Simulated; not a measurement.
System: Te₂Pt, space group P-3m1 (No. 164).

Input of the run:
```
crystal:
  lattice:
    - [4.0430154084, 0.0, 0.0]
    - [-2.0215077042, 3.5013540515, 0.0]
    - [0.0, 0.0, 5.1448703893]
  atoms:
    - { symbol: Te, position: [0.3333333333, 0.6666666667, 0.2622421983] }
    - { symbol: Te, position: [0.6666666667, 0.3333333333, 0.7377578017] }
    - { symbol: Pt, position: [0.0, 0.0, 0.0] }
basis:
  ecutwfc: 420
kpoints:
  mp_grid: { grid: [12, 12, 8] }
hamiltonian:
  xc: pbesol
scf:
  occupations: { method: fermi_dirac, width: 0.15 }
output:
  eigenvalues: true
phonons:
  method: dfpt
  eigenvectors: true
```

Run as:
```bash
dft run input.yaml --threads 1 --pin off --max-ram 4096MiB --backend cpu --events-out ev --progress --plain --runs-dir out
```

Computed with an electronic-structure code: harmonic phonon frequencies at the zone centre with atoms at rest in the given cell, without the long-range term of polar modes, the three translations left out, imaginary frequencies are negative; plane waves with PAW datasets, Γ-centred k mesh. Level: PBEsol, no spin polarisation.

- wave cutoff: 420 eV
- k mesh: 12×12×8
- occupations: Fermi–Dirac
- smearing width: 0.15 eV
- pressure: 0 GPa
- phonon method: linear response

Predict the zone-centre optical phonon frequencies (the three acoustic modes are left out).

No frequency is imaginary, so the structure is stable to these displacements (zone-boundary modes weren't tested here). The highest mode lies at 169.5 cm⁻¹. The optical modes lie at 105.8 (×2), 152.6, 159.9, 169.5 (×2) cm⁻¹.

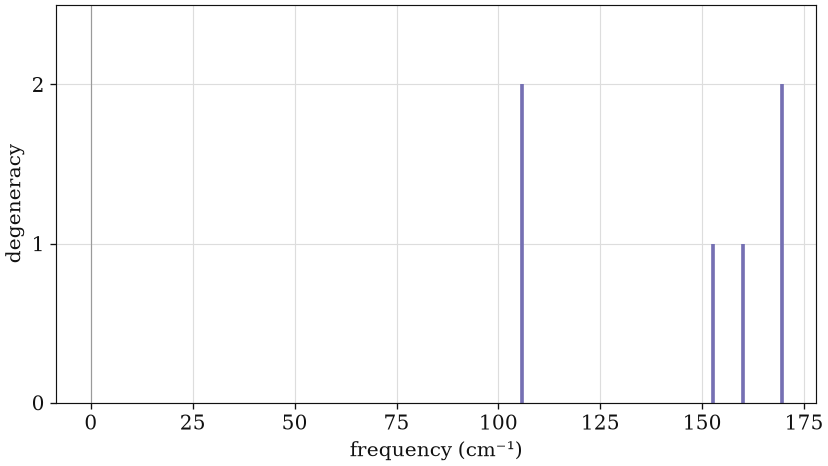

Caveats: metal sensitive to the k mesh.

Cost: the PBEsol phonon run behind this took 2.5 min on one thread of Intel Xeon 6975P-C (Granite Rapids), with a peak memory of 2.3 GiB. The host was shared, and the program was a development build.
